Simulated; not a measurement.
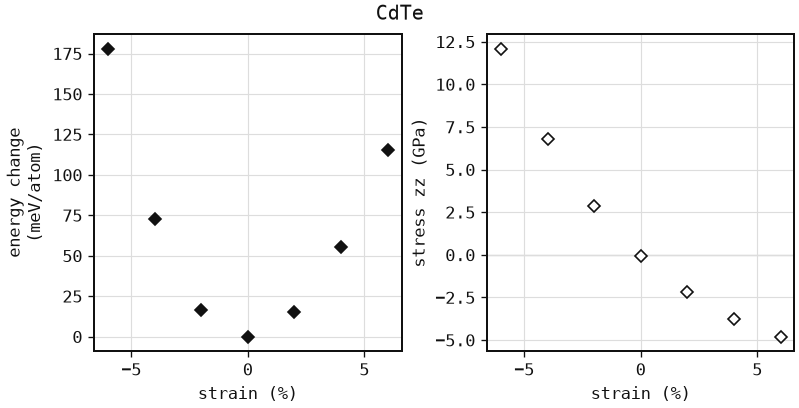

The figure shows the energy change and stress zz against strain for CdTe, space group P6_3mc (No. 186).

Cell as given: a = 4.584 Å, b = 4.584 Å, c = 7.519 Å, α = 90.00°, β = 90.00°, γ = 120.00°; 4 atoms.

Method: energy, stress and cell of a relaxed crystal along a series of strains, atoms and what the cell freedom names relaxed within the symmetry; stress is positive in compression; plane waves with PAW datasets, Γ-centred k mesh; energies extrapolated to zero smearing. Level: PBEsol, no spin polarisation.

wave cutoff 420 eV; k mesh 6×6×4; occupations Gaussian; smearing width 0.02 eV; strain kind isotropic; cell freedom cell held, all vectors scaled.

> Is the given structure stable along this path?

Yes: the energy rises on both sides of the starting structure, which is therefore a minimum along this path.

> How does the stress zz vary with strain?

It falls from 12.08 GPa at strain −6 % to −4.80 GPa at 6 %, and changes sign near 0 %.

Limits of the calculation: a crossing between the sampled k points may be missed; coarse k mesh.

Wall-clock times with 4 atoms in the input: PBEsol relaxation (6 runs), 8.6 to 12 s each on one thread of Intel Xeon 6975P-C (Granite Rapids); PBEsol single point, 12 s on one thread of Arm Neoverse V1. The times give a sense of scale, and aren't a controlled comparison. The hosts were shared with other jobs. The program was a development build.
